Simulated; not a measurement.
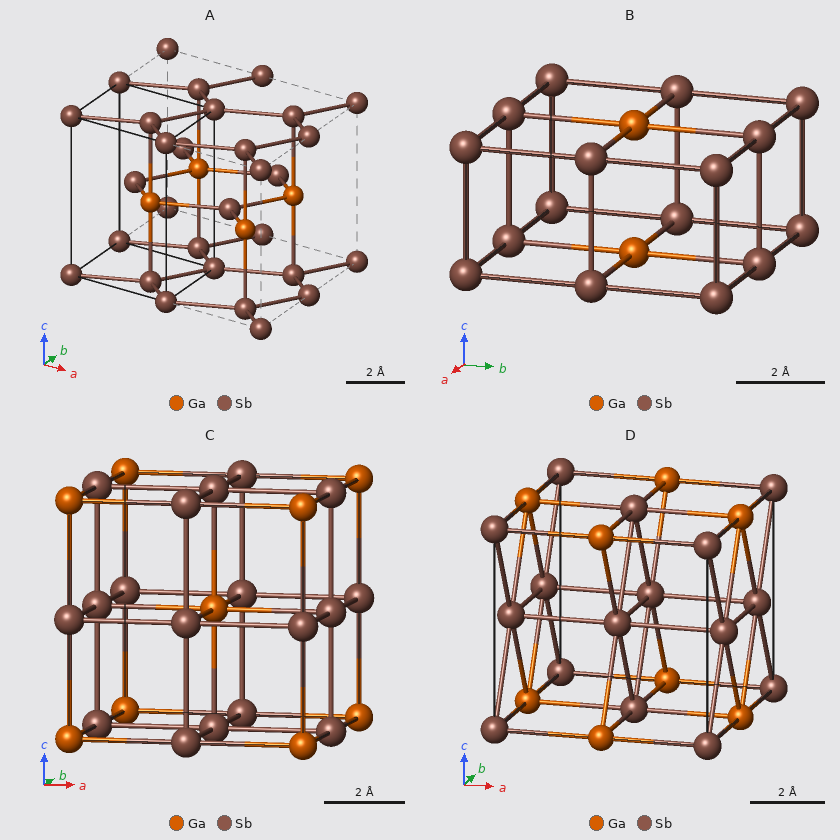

Four structures of GaSb$_{3}$, each relaxed to rest (conventional cells in solid outline, small ones repeated, each panel with its own scale). Method: DFT PBE, scalar-relativistic, plane waves, PAW, without spin polarisation.

> Give the type and space group of each panel.

A: 4 atoms a cell on a primitive hexagonal lattice, P-6m2; B: 4 atoms a cell on a primitive tetragonal lattice, P4/mmm; C: 8 atoms a cell on a body-centred cubic lattice, Im-3m; D: 8 atoms a cell on a base-centred orthorhombic lattice, Cmmm.

> Rank them by energy, lowest first.

C, then B (+19 meV/atom), D (+45 meV/atom) and A (+263 meV/atom), energies at zero smearing.

> Collect the results in a table.

| panel | structure | E − E(lowest) (meV/atom) | volume (Å³/atom) | gap (eV) |
| --- | --- | --- | --- | --- |
| C | Im-3m | 0 | 27.6 | metal |
| B | P4/mmm | 19 | 28.1 | metal |
| D | Cmmm | 45 | 27.0 | metal |
| A | P-6m2 | 263 | 30.9 | metal |

Some of these may be structure types tried for this composition rather than known phases, and the most stable form need not be among them. Gaps are taken on the k-mesh, the band path or extra points of each run.

Wall time of the runs: PBE single point (4 atoms), 2 min; PBE cell relaxation (3 runs, 4 to 8 atoms), 70 s to 3.5 min each. They ran on one thread of Arm Neoverse V1 or Intel Xeon at 2.7 GHz. Each time covers all that its run computed. The hosts were shared, so the times are rough. The program was a development build.
